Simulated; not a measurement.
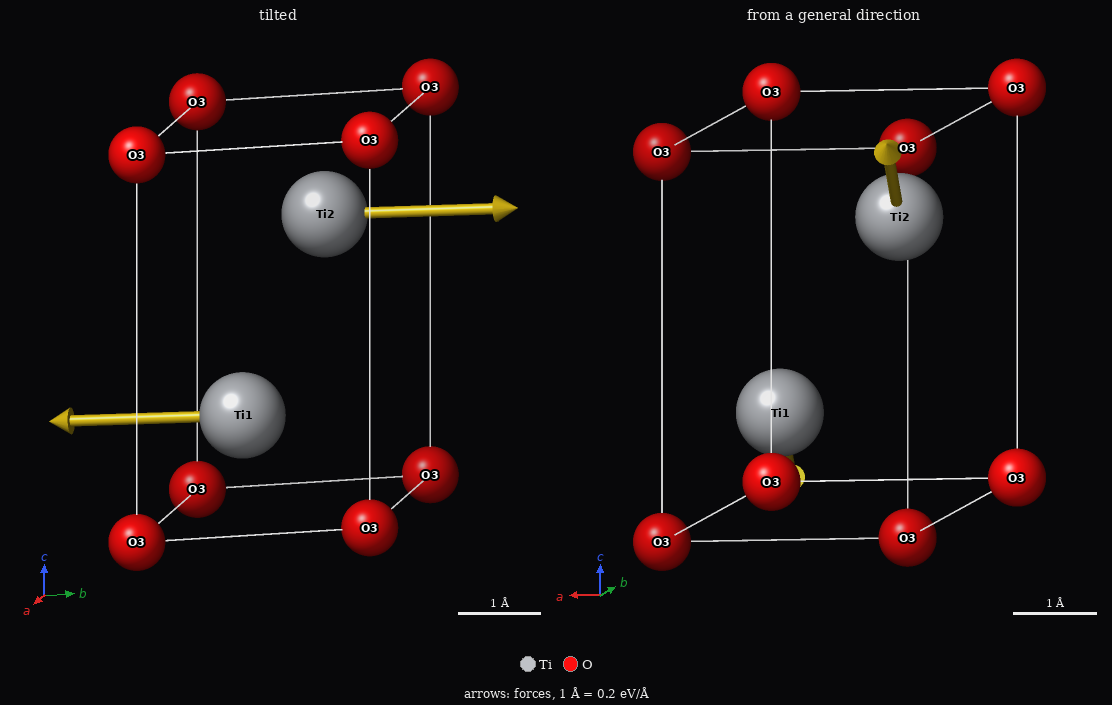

We look at a spheres-only model of the crystal slightly off an axis and from a general direction. One simulation cell is outlined, and atoms on its boundary appear in each equivalent place. The arrows are the computed forces on the atoms.

System: Ti2O. Level of theory and settings: unnamed code, DFT r2SCAN+U, scalar-relativistic, plane waves, PAW, an energy cutoff of 500 eV, k-points on an 18×18×10 grid, Gaussian smearing of 0.15 eV, U_eff = 4.00 eV on Ti d, no spin polarisation.

Is this an equilibrium geometry?

No. The atoms still feel forces of up to about 0.39 eV/Å, far above a usual threshold of 0.01 to 0.03 eV/Å.

Which atom is furthest from force balance?

Ti1 and Ti2, about 0.39 eV/Å.

The structure comes from a structure as deposited in the Crystallography Open Database. The cell was then strained or its atoms displaced on purpose. It went into a calculation with the program.

Cost: the r2SCAN+U single point behind this (3 atoms in its input) needed 32 s of wall time on 2 threads of Intel Xeon 6975P-C (Granite Rapids), with a peak memory of 1.6 GiB. The host was shared, and the program was a development build.
